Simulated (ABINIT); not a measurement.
# NbAs2 (C2/m) in ABINIT: band structure with r2SCAN

Aim: the band structure of NbAs2 with r2SCAN.

All numbers are computed with ABINIT 10.8.3 (patched build); they aren't measurements. Logs are shortened: lines on timing, memory, paths and dates and some standing lists are left out, and cuts for length are marked. The log counts tension as positive stress, the text compression.

## 1. Starting point

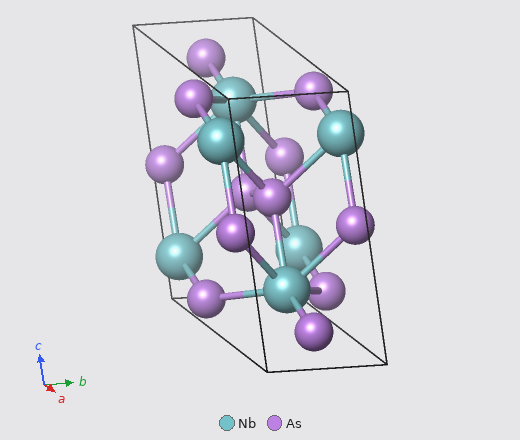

The structure, seen slightly off an axis (niobium teal, arsenic purple).

## 2. Band structure, r2SCAN

run.abi

```
ndtset 2

pp_dirpath "./"
pseudos "Nb.GGA_PBE-JTH.xml, As.GGA_PBE-JTH.xml"

acell 4.982274581 4.982274581 7.799 Angstrom
rprim
     0.9401328497    -0.3408081936     0.0000000000
     0.9401328497     0.3408081936     0.0000000000
    -0.4912078347     0.0000000000     0.8710424003
ntypat 2
znucl 41 33
natom 6
typat 1 1 2 2 2 2
xred
     0.8426000000     0.8426000000     0.8035000000
     0.1574000000     0.1574000000     0.1965000000
     0.1400000000     0.1400000000     0.5280000000
     0.8600000000     0.8600000000     0.4720000000
     0.5941000000     0.5941000000     0.8916000000
     0.4059000000     0.4059000000     0.1084000000
chkprim 0
chksymtnons 0
tolsym 1.0e-6

ecut 19.0
pawecutdg 38.0

ixc -497498
usekden 1
pawxcdev 0

occopt 3
tsmear 0.05 eV

nstep 100

iomode 3
prtwf 0
prteig 0
prtebands 0
enunit 1
prtden1 1
prtkden1 1

kptopt1 1
ngkpt1 5 5 2
nshiftk1 1
shiftk1 0.0 0.0 0.0
nband1 52
tolvrs1 1.0e-7

iscf2 -2
getden2 1
getkden2 1
nband2 58
nbdbuf2 4
tolwfr2 1.0e-11
kptopt2 -2
ndivsm2 8
prteig2 1
prtvol2 -3
kptbounds2
     0.5000000000     0.5000000000    -0.5000000000
     0.0000000000     0.0000000000     0.0000000000
     0.0000000000     0.0000000000     0.5000000000
```

Potentials or basis: JTH PAW PBE v2.0.

The run is started by

```
$ mpirun --bind-to none -np 4 abinit run.abi > log 2>&1
```

run.abo:

```text
.Version 10.8.3 of ABINIT
 DATASET    1 : space group C2/m (# 12); Bravais mC (1-face-center monocl.)
================================================================================
 Values of the parameters that define the memory need for DATASET  1.
     intxc =       0    ionmov =       0      iscf =      17    lmnmax =      18
     lnmax =       6     mgfft =      60  mpssoang =       3    mqgrid =    3563
     natom =       6  nloc_mem =       2    nspden =       1   nspinor =       1
    nsppol =       1      nsym =       4    n1xccc =       1    ntypat =       2
    occopt =       3   xclevel =       2
       mpw =        2909          nfft =       96000          nkpt =          18
Pmy_natom=         2
 PAW method is used; the additional fine FFT grid is defined by:
   mgfftf=        90    nfftf =    262440
================================================================================
================================================================================

 DATASET    2 : space group C2/m (# 12); Bravais mC (1-face-center monocl.)
================================================================================
 Values of the parameters that define the memory need for DATASET  2.
     intxc =       0    ionmov =       0      iscf =      -2    lmnmax =      18
     lnmax =       6     mgfft =      60  mpssoang =       3    mqgrid =    3563
     natom =       6  nloc_mem =       2    nspden =       1   nspinor =       1
    nsppol =       1      nsym =       4    n1xccc =       1    ntypat =       2
    occopt =       3   xclevel =       2
       mpw =        2900          nfft =       96000          nkpt =          21
Pmy_natom=         2
 PAW method is used; the additional fine FFT grid is defined by:
   mgfftf=        90    nfftf =    262440
================================================================================
================================================================================

--------------------------------------------------------------------------------
------------- Echo of variables that govern the present computation ------------
--------------------------------------------------------------------------------
 -outvars: echo values of preprocessed input variables --------
            acell      9.4151344422E+00  9.4151344422E+00  1.4737974056E+01 Bohr
              amu      9.29063800E+01  7.49215900E+01
          chkprim           0
      chksymtnons           0
             ecut      1.90000000E+01 Hartree
           enunit           1
           getden1          0
           getden2          1
          getkden1          0
          getkden2          1
             iscf1         17
             iscf2         -2
              ixc     -497498
           jdtset        1    2
           kptopt1          1
           kptopt2         -2
         kptrlatt        5    0    0      0    5    0      0    0    2
          kptrlen1     2.94759481E+01
          kptrlen2     3.00000000E+01
            natom           6
            nband1         52
            nband2         58
           nbdbuf1          0
           nbdbuf2          4
           ndtset           2
           ndivsm1          0
           ndivsm2          8
            ngfft          40      40      60
          ngfftdg          54      54      90
             nkpt1         18
             nkpt2         21
            nstep         100
             nsym           4
           ntypat           2
           occopt           3
        pawecutdg      3.80000000E+01 Hartree
         pawxcdev           0
        prtebands           0
           prteig1          0
           prteig2          1
          prtkden           1
           prtvol1          0
           prtvol2         -3
            prtwf           0
[... 712 lines left out ...]
  4.8221E-01  5.0456E-01  5.4349E-01  5.4582E-01  5.7365E-01  5.8121E-01
  6.1639E-01  6.3582E-01  6.8858E-01  6.9203E-01

Result for kinetic energy density :

--------------------------------------------------------------------------------
 Total kinetic energy density [Ha/Bohr^3]
)     Maximum=    1.2563E+00  at reduced coord.    0.8333    0.8519    0.8000
)     Minimum=    3.9606E-03  at reduced coord.    0.4815    0.4815    0.4333
   Integrated=    4.1956E+01
--------------------------------------------------------------------------------

--- !ResultsGS
iteration_state: {dtset: 2, }
comment   : Summary of ground state results
lattice_vectors:
- [  8.8514772,  -3.2087550,   0.0000000, ]
- [  8.8514772,   3.2087550,   0.0000000, ]
- [ -7.2394083,   0.0000000,  12.8374003, ]
lattice_lengths: [   9.41513,    9.41513,   14.73797, ]
lattice_angles: [117.503, 117.503,  39.852, ] # degrees, (23, 13, 12)
lattice_volume:   7.2922137E+02
convergence: {deltae:  0.000E+00, res2:  0.000E+00, residm:  9.994E-12, diffor:  0.000E+00, }
etotal    :  -5.13100395E+02
entropy   :   0.00000000E+00
fermie    :   3.57808150E-01
cartesian_stress_tensor: null
pressure_GPa: null
xred      :
- [  8.4260E-01,   8.4260E-01,   8.0350E-01, Nb]
- [  1.5740E-01,   1.5740E-01,   1.9650E-01, Nb]
- [  1.4000E-01,   1.4000E-01,   5.2800E-01, As]
- [  8.6000E-01,   8.6000E-01,   4.7200E-01, As]
- [  5.9410E-01,   5.9410E-01,   8.9160E-01, As]
- [  4.0590E-01,   4.0590E-01,   1.0840E-01, As]
cartesian_forces: null
force_length_stats: {min: null, max: null, mean: null, }
...

 Integrated electronic density in atomic spheres:
 ------------------------------------------------
 Atom  Sphere_radius  Integrated_density
    1        2.22094         10.11232426
    2        2.22094         10.11232426
    3        2.10392         12.69401027
    4        2.10392         12.69401027
    5        2.10392         12.69862823
    6        2.10392         12.69862823

================================================================================

 ----iterations are completed or convergence reached----

 Mean square residual over all n,k,spin=   54.483E-13; max=  99.937E-13
 reduced coordinates (array xred) for    6 atoms
       0.842600000000      0.842600000000      0.803500000000
       0.157400000000      0.157400000000      0.196500000000
       0.140000000000      0.140000000000      0.528000000000
       0.860000000000      0.860000000000      0.472000000000
       0.594100000000      0.594100000000      0.891600000000
       0.405900000000      0.405900000000      0.108400000000

 cartesian coordinates (angstrom) at end:
    1      4.81532462278227     0.00000000000000     5.45838415283155
    2      0.72174547403924    -0.00000000000000     1.33487552710815
    3     -0.71121098874121    -0.00000000000000     3.58684111100816
    4      6.24828108556271    -0.00000000000000     3.20641856893154
    5      2.14987169843113     0.00000000000000     6.05687033063424
    6      3.38719839839038    -0.00000000000000     0.73638934930546
 length scales=  9.415134442162  9.415134442162 14.737974055955 bohr
              =  4.982274581000  4.982274581000  7.799000000000 angstroms
 Eigenvalues (   eV  ) for nkpt=  21  k points:
 kpt#   1, nband= 58, wtk=  1.00000, kpt=  0.5000  0.5000 -0.5000 (reduced coord)
 -47.08119  -47.05126  -26.74367  -26.70991  -26.63774  -26.62799  -26.60831  -26.60014
 -26.57727  -26.56837  -26.55458  -26.54807  -26.38638  -26.38106  -26.37480  -26.37327
 -26.35557  -26.34925  -26.34758  -26.34518  -26.33398  -26.32239  -22.60626  -22.49588
 -22.43494  -22.36245  -22.32872  -22.27017   -2.90278   -2.84351   -1.60850   -1.33361
   3.93666    4.09798    7.25961    7.79360    7.85278    7.88347    8.04447    8.81399
   8.94015    9.10523    9.88273   10.39938   11.12340   11.29782   11.86356   12.99901
  13.00539   13.05581   13.72731   14.44391   14.80440   14.87607   16.37210   16.73341
  18.59871   19.14111
 kpt#   2, nband= 58, wtk=  1.00000, kpt=  0.4583  0.4583 -0.4583 (reduced coord)
 -47.08120  -47.05126  -26.74354  -26.70957  -26.63800  -26.62835  -26.60851  -26.59978
 -26.57724  -26.56839  -26.55512  -26.54759  -26.38647  -26.38104  -26.37472  -26.37330
 -26.35557  -26.34925  -26.34741  -26.34520  -26.33420  -26.32231  -22.60629  -22.49552
 -22.43498  -22.36238  -22.32871  -22.27014   -3.13695   -2.59355   -1.67955   -1.25968
   3.79949    4.26085    7.19222    7.79343    7.85555    7.90865    8.05129    8.77196
   8.91667    9.08290    9.82254   10.44482   11.13022   11.32287   11.87608   12.99370
  13.04672   13.05726   13.75362   14.41319   14.79458   14.94859   16.32365   16.77980
[... 158 lines left out ...]
 -22.43813  -22.36098  -22.32535  -22.28214   -4.19066   -3.39349   -0.46312    0.94420
   4.06656    4.67152    5.35634    6.31657    7.51020    7.61682    7.85647    7.98757
   8.50189    9.12512    9.42061   10.00193   11.90888   12.03297   12.35286   12.64806
  13.16360   13.73759   14.78297   14.86855   15.60603   15.79034   16.78288   17.21794
  18.59984   18.96330
 kpt#  21, nband= 58, wtk=  1.00000, kpt=  0.0000  0.0000  0.5000 (reduced coord)
 -47.08125  -47.05153  -26.73476  -26.67224  -26.66675  -26.64960  -26.61942  -26.58366
 -26.57260  -26.57255  -26.56627  -26.53962  -26.39006  -26.37928  -26.37559  -26.37139
 -26.35607  -26.34618  -26.34598  -26.34502  -26.33751  -26.32351  -22.58699  -22.48162
 -22.43798  -22.36109  -22.32524  -22.28269   -4.15989   -3.43649   -0.45433    0.94445
   4.10642    4.64696    5.40979    6.24201    7.61859    7.62123    7.76203    7.97010
   8.45926    9.13809    9.57241    9.83354   11.96305   12.19757   12.19842   12.64273
  13.12172   13.72975   14.78911   14.85262   15.60968   15.81563   16.77288   17.30154
  18.73734   18.83119

== END DATASET(S) ==============================================================
================================================================================

 -outvars: echo values of variables after computation  --------
            acell      9.4151344422E+00  9.4151344422E+00  1.4737974056E+01 Bohr
           etotal1    -5.1310039518E+02
            fcart1    -3.8502581702E-04  7.3875882295E-20  1.7526005011E-04
                       3.8502581702E-04 -2.8824050232E-20 -1.7526005011E-04
                       1.6313600907E-03 -5.0640669768E-20  6.8686912092E-04
                      -1.6313600907E-03 -1.0704074245E-19 -6.8686912092E-04
                      -1.8481813591E-03  1.7518603877E-19  2.1429615429E-03
                       1.8481813591E-03 -6.2556458614E-20 -2.1429615429E-03
            rprim      9.4013284970E-01 -3.4080819360E-01  0.0000000000E+00
                       9.4013284970E-01  3.4080819360E-01  0.0000000000E+00
                      -4.9120783470E-01  0.0000000000E+00  8.7104240030E-01
           strten1    -2.0294138208E-05 -5.4298420917E-05 -3.9696318355E-05
                       0.0000000000E+00  1.0392476014E-05  0.0000000000E+00
           xangst      4.8153246228E+00  2.6852269175E-16  5.4583841528E+00
                       7.2174547404E-01 -9.6348449165E-18  1.3348755271E+00
                      -7.1121098874E-01 -2.5181542245E-18  3.5868411110E+00
                       6.2482810856E+00 -3.8478586869E-17  3.2064185689E+00
                       2.1498716984E+00  5.2313458286E-17  6.0568703306E+00
                       3.3871983984E+00 -2.7784553082E-17  7.3638934931E-01
             xred      8.4260000000E-01  8.4260000000E-01  8.0350000000E-01
                       1.5740000000E-01  1.5740000000E-01  1.9650000000E-01
                       1.4000000000E-01  1.4000000000E-01  5.2800000000E-01
                       8.6000000000E-01  8.6000000000E-01  4.7200000000E-01
                       5.9410000000E-01  5.9410000000E-01  8.9160000000E-01
                       4.0590000000E-01  4.0590000000E-01  1.0840000000E-01
 Calculation completed.
```

It took 3.8 min on 4 MPI ranks of Arm Neoverse V2, shared host; peak memory 0.96 GiB.

What came out:

```
Free energy                                           : -13962.1730 eV
Pressure                                              : 1.1 GPa
Largest force                                         : 0.146 eV/Å
Band gap along the path                               : none (metal or under the smearing width)
Valence electrons inside the program's atomic spheres : Nb 10.11; As 12.69, 12.70
```

Forces in eV/Å, atoms in the order of the input:
```
Nb  -0.020  0.000  0.009
Nb   0.020  0.000 -0.009
As   0.084  0.000  0.035
As  -0.084  0.000 -0.035
As  -0.095  0.000  0.110
As   0.095  0.000 -0.110
```

Levels at the corners of the path, in eV from the Fermi level:
| point | band 40 | band 41 | band 42 | band 43 | band 44 | band 45 | band 46 | band 47 |
| --- | --- | --- | --- | --- | --- | --- | --- | --- |
| X | -0.92 | -0.80 | -0.63 | 0.15 | 0.66 | 1.39 | 1.56 | 2.13 |
| Γ | -1.75 | -1.10 | -0.89 | -0.18 | 0.95 | 1.49 | 2.03 | 3.03 |
| Y | -1.77 | -1.28 | -0.60 | -0.16 | 0.10 | 2.23 | 2.46 | 2.46 |

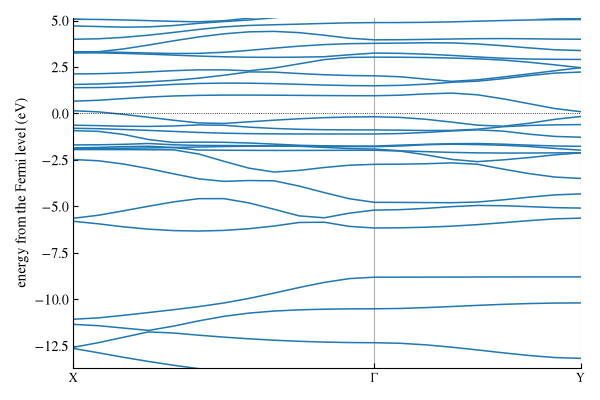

Bands along the path. Deeper bands lie below the picture.

Caveat: the k mesh is coarse (spacing up to 0.46 Å⁻¹), so the values aren't converged; totals of a meta-GGA on PAW files have another zero than those of a GGA; the PAW data sets were made with another functional, which shifts forces and pressure a little.
